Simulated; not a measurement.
A series of calculations on YTiGe

**1. Relaxation**

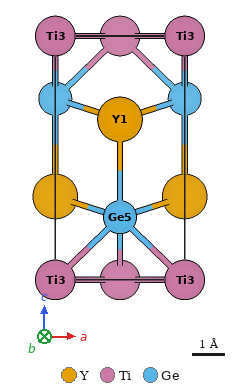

This is the input geometry for a relaxation of crystalline YTiGe (set up in P4/nmm) (coarse preliminary run). The picture is a ball-and-stick view of the cell of the calculation, seen along the b axis.

Computed with DFT PBEsol, scalar-relativistic, plane waves, PAW.

Input
```yaml
crystal:
  lattice:
    - [4.049, 0.0, 0.0]
    - [0.0, 4.049, 0.0]
    - [0.0, 0.0, 7.63]
  atoms:
    - { symbol: "Y", position: [0.5, 0.0, 0.658] }
    - { symbol: "Y", position: [0.0, 0.5, 0.342] }
    - { symbol: Ti, position: [0.0, 0.0, 0.0] }
    - { symbol: Ti, position: [0.5, 0.5, 0.0] }
    - { symbol: Ge, position: [0.5, 0.0, 0.257] }
    - { symbol: Ge, position: [0.0, 0.5, 0.743] }
basis:
  ecutwfc: 420
kpoints:
  mp_grid: { grid: [6, 6, 4] }
hamiltonian:
  xc: pbesol
scf:
  occupations: { method: gaussian, width: 0.1 }
output:
  forces: true
  stress: true
  eigenvalues: true
relax:
  adjacent_minimum: "off"
  f_tol: 0.05
  max_steps: 80
  cell: { stress_tol: 0.5 }
```

> Where does the relaxation end?

Over 3 accepted moves (4 points after the start) the energy falls by 17.1 meV per atom. Largest force component: 0.69 eV/Å at the start, 0.011 eV/Å at the end. Pressure: −2.73 GPa at the start and −0.01 GPa at the end. The SCF was repeated once at an unchanged geometry on a basis and grid sized afresh for the cell, which shifted the energy by less than 0.05 meV per atom at most. The largest moves relative to the cell, 0.11 Å, are those of Ge5 and Ge6. Ge6 goes along +c. Largest moves by element: Ge 0.11 Å, Y 0.01 Å. Ti stays in place. The drawn cell changes as follows: a = b 4.049 → 4.013 Å (−0.9 %), c 7.630 → 7.583 Å (−0.6 %); the volume changes by −2.4 %. Among the contacts that change: Ti3–Ge5 2.818 → 2.724 Å, Y1–Ge5 3.060 → 3.137 Å, Ti3–Ti4 2.863 → 2.838 Å, Y1–Ti3 3.303 → 3.287 Å. Bond angles that change, for instance: Ge6–Y1–Ge6 154.5° → 150.0°, Ge5–Y1–Ge6 102.8° → 105.0°. The space group stays P4/nmm (No. 129). The run took about 60 core-seconds on a shared host.

Step by step:

| step | E − E(0), meV/atom | largest force component, eV/Å | pressure, GPa | volume, Å³/atom | note |
| --- | --- | --- | --- | --- | --- |
| 0 | 0.00 | 0.6855 | -2.73 | 20.848 |  |
| 1 | -8.60 | 0.3990 | 3.33 | 19.802 |  |
| 2 | -16.87 | 0.0213 | -0.58 | 20.488 |  |
| 3 | -17.17 | 0.0113 | -0.01 | 20.352 |  |
| 4 | -17.13 | 0.0113 | -0.01 | 20.352 | same geometry, new basis |

The end point in the same view:

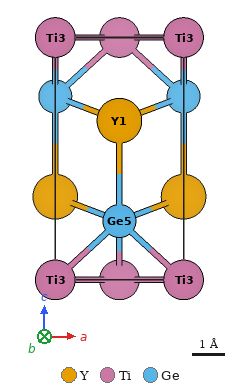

**2. Relaxation**

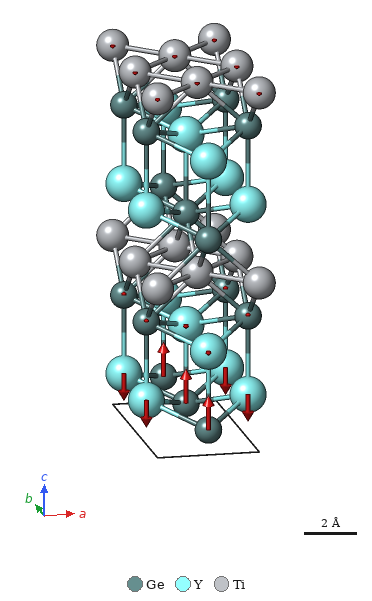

A relaxation of a slab of composition YTiGe (cut from the P4/nmm phase). The starting structure is drawn; red arrows show the displacements, 5 times their true length.

A ball-and-stick model of the 1 × 2 repeat of the cell, outlined in the plane, without the vacuum, seen slightly off an axis.

Case: (0 0 1) slab, atoms relaxed. The slab is the (0 0 1) face of YTiGe.

All numbers below come from DFT PBEsol, scalar-relativistic, plane waves, PAW.

The input:
```yaml
crystal:
  lattice:
    - [4.01074796, 0.0, 0.0]
    - [0.0, 4.01074796, 0.0]
    - [0.0, 0.0, 28.3361957721]
  atoms:
    - { symbol: Ge, position: [0.5, 0.0, 0.2646791425] }
    - { symbol: "Y", position: [0.0, 0.5, 0.2915962882] }
    - { symbol: "Y", position: [0.5, 0.0, 0.3754500783] }
    - { symbol: Ge, position: [0.0, 0.5, 0.4023672239] }
    - { symbol: Ti, position: [0.0, 0.0, 0.4674557413] }
    - { symbol: Ti, position: [0.5, 0.5, 0.4674557413] }
    - { symbol: Ge, position: [0.5, 0.0, 0.5325442587] }
    - { symbol: "Y", position: [0.0, 0.5, 0.5594614043] }
    - { symbol: "Y", position: [0.5, 0.0, 0.6433151944] }
    - { symbol: Ge, position: [0.0, 0.5, 0.67023234] }
    - { symbol: Ti, position: [0.0, 0.0, 0.7353208575] }
    - { symbol: Ti, position: [0.5, 0.5, 0.7353208575] }
basis:
  ecutwfc: 420
kpoints:
  mp_grid: { grid: [9, 9, 1] }
hamiltonian:
  xc: pbesol
scf:
  occupations: { method: gaussian, width: 0.1 }
output:
  forces: true
  eigenvalues: true
relax:
  adjacent_minimum: "off"
  f_tol: 0.02
  max_steps: 60
efield:
  axis: 3
  dipole_correction: true
```

### What did the optimiser do to the structure, and how much energy did it gain?

After 4 accepted moves (5 points after the start) the energy has fallen by 0.295 eV per cell of the calculation. The largest force component goes from 1.2 to 0.0054 eV/Å. 1 step only repeated the SCF at the same geometry. The largest move relative to the layer's centre is that of Ge1, 0.28 Å along the normal (+c). Largest moves by element: Ge 0.28 Å, Y 0.22 Å, Ti 0.03 Å. The cell doesn't change. Near-neighbour distances that change, for instance: Ge1–Y3 3.139 → 2.824 Å, Y2–Ge4 3.139 → 3.387 Å, Ge1–Y2 2.937 → 2.848 Å, Y3–Ti5 3.289 → 3.322 Å. Bond angles that change, for instance: Y2–Ge1–Y2 149.9° → 169.3°, Ge1–Y2–Ge1 149.9° → 169.3°, Y2–Ge1–Y3 74.9° → 84.6°. The run took about 7 core-minutes on a shared host.

**3. A change**

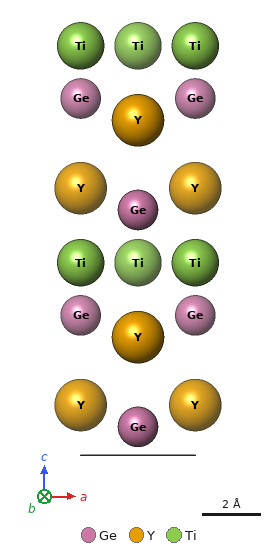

This is a (0 0 1) slab of YTiGe as cut from the relaxed bulk. Style: spheres-only. Shown: the cell of the calculation, outlined in the plane, without the vacuum, along the b axis.

These are results of an electronic-structure code, DFT PBEsol, scalar-relativistic, plane waves, PAW, not measurements. Set-up: plane-wave cutoff 420 eV; occupations gaussian; smearing width 0.1 eV; no spin polarisation. The k-mesh is chosen for each cell (9×9×5, 9×9×1).

Now this is done to it. The atoms of the slab are relaxed at the bulk's in-plane cell.

What is the effect?

The surface energy (mean of the two faces) falls from 2.14 to 1.99 J/m². The top spacing, between the Ti2 and Ge planes, goes from 1.84 to 1.81 Å (−1.8 %), the bottom one (Ge to Y) from 0.76 to 0.27 Å (−65.2 %). The cell stays as it was. A Ge atom moves most relative to the layer's centre: 0.28 Å along the normal (+c). By element the largest moves are Ge 0.28 Å, Y 0.22 Å, Ti 0.03 Å. Among the bonded contacts that change: Ge–Y 3.139 → 2.824 to 3.387 Å, Ge–Y 2.937 → 2.848 to 2.954 Å, Ge–Ti 2.725 → 2.702 to 2.716 Å.

The changed structure in the same view:

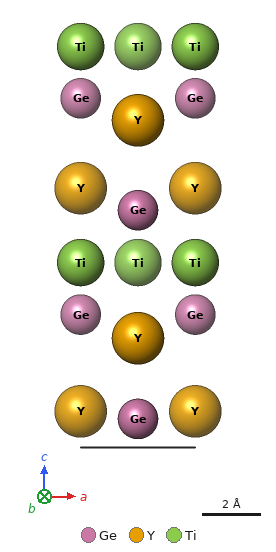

Hardware for the timed runs behind this: one thread of Arm Neoverse V1 (where recorded). Some machines were shared with other jobs. The program was a development build.
